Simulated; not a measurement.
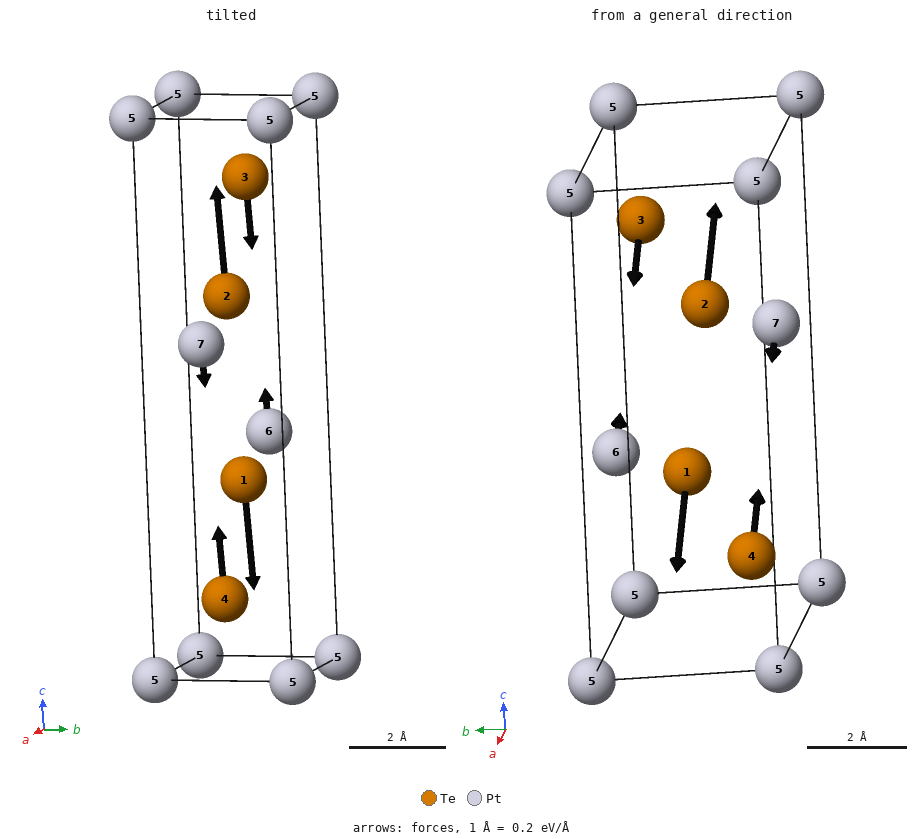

The figure gives a spheres-only picture of the atoms, viewed slightly off an axis and from a general direction. The lines enclose the cell (the run's own, in a reduced setting); boundary atoms appear with their images. The arrows are the computed forces on the atoms.

System: Te₄Pt₃. Theory: DFT, PBE, plane waves, PAW. Numerical settings: plane-wave cutoff 420 eV, k-points about 0.23 Å⁻¹ apart, Fermi-Dirac smearing of 0.02 eV, no spin polarisation.

### Would an optimiser stop at this geometry?

No. The atoms still feel forces of up to about 0.38 eV/Å, far above a usual threshold of 0.01 to 0.03 eV/Å.

### Identify the atom with the maximum force.

Te1 and Te2, about 0.38 eV/Å.

It derives from a structure as deposited in the Crystallography Open Database. Earlier steps of the study may have refined or changed the cell and positions. It was the input of a calculation with the program.

PAW datasets: the set soft_1.

Time and hardware: the PBE band structure behind this (7 atoms in its input) needed 9.6 s of wall time on 4 threads of Intel Xeon 6975P-C (Granite Rapids), with a peak memory of 0.86 GiB. The host was shared with other jobs. The program was a development build.
